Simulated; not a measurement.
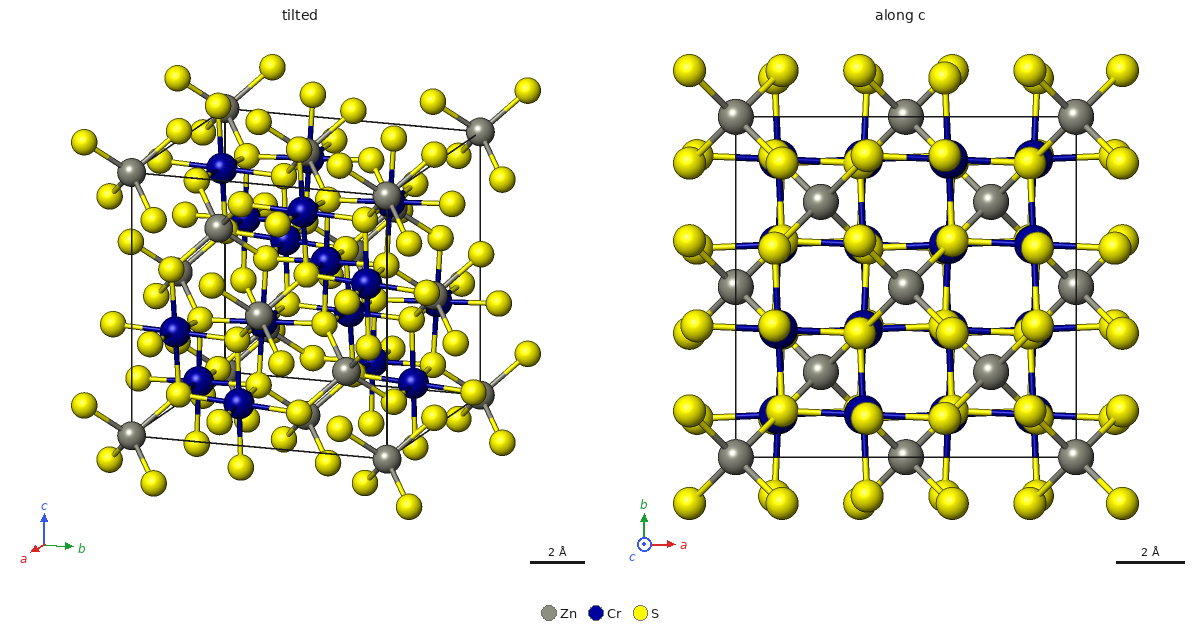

The image is a ball-and-stick drawing of a crystal, viewed slightly off an axis and along the c axis. Thin lines show the conventional unit cell, with boundary atoms drawn in all their periodic places. Some atoms of the next cells are drawn as well.

The composition is ZnCr₂S₄.

Question: Identify the structure type.

Answer: Spinel.

Question: What lies around Cr?

Answer: Each Cr has six S in a distorted octahedral arrangement at about 2.4 Å.

Question: Describe the environment of the S atoms.

Answer: Each S has three Cr and one Zn (about 2.4 Å to Cr, 2.4 Å to Zn).

Question: How far does the bonding extend?

Answer: The bonds build a three-dimensional framework.

It derives from a structure based on an entry of the Crystallography Open Database. The cell was then strained or its atoms displaced on purpose. The atoms were relaxed in a fixed cell with the program, DFT PBE, scalar-relativistic, plane waves, PAW.

The PBE relaxation behind this (14 atoms in its input) needed 47 s of wall time on 4 threads of Arm Neoverse V2, with a peak memory of 1.2 GiB. The host was shared, and the program was a development build.
